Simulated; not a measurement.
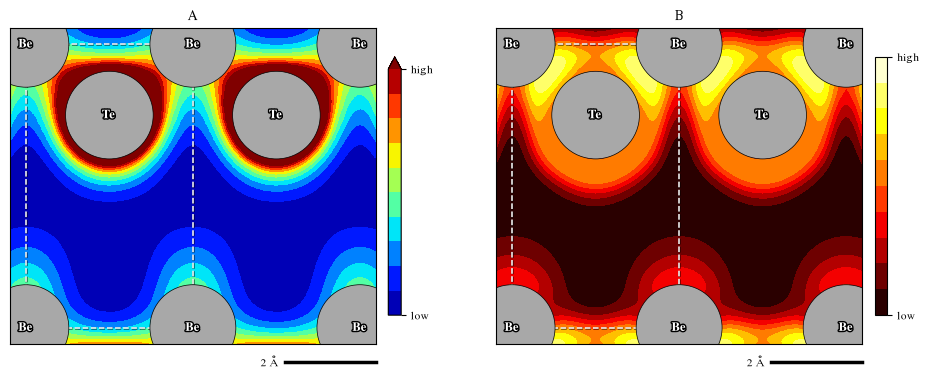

BeTe: 2 fields on the (010) plane of the conventional cell, with unlabelled colour scales. Grey discs cover the atomic cores.

Space group I-4m2.

These are results of DFT LDA, scalar-relativistic, plane waves, PAW, not measurements.

The panels show electron localisation function and valence pseudo-density in some order. Assign them.

Panel A: valence pseudo-density. Panel B: electron localisation function. From the grid: Be–Te (2.42 Å): ρ at the midpoint is about 0.51 e/Å³; the ELF peaks at about 0.90 between the atoms, as expected for a shared electron pair.

The LDA single point behind this (2 atoms in its input) took 2.8 s (wall time) on one thread (processor not recorded). The program was a development build.
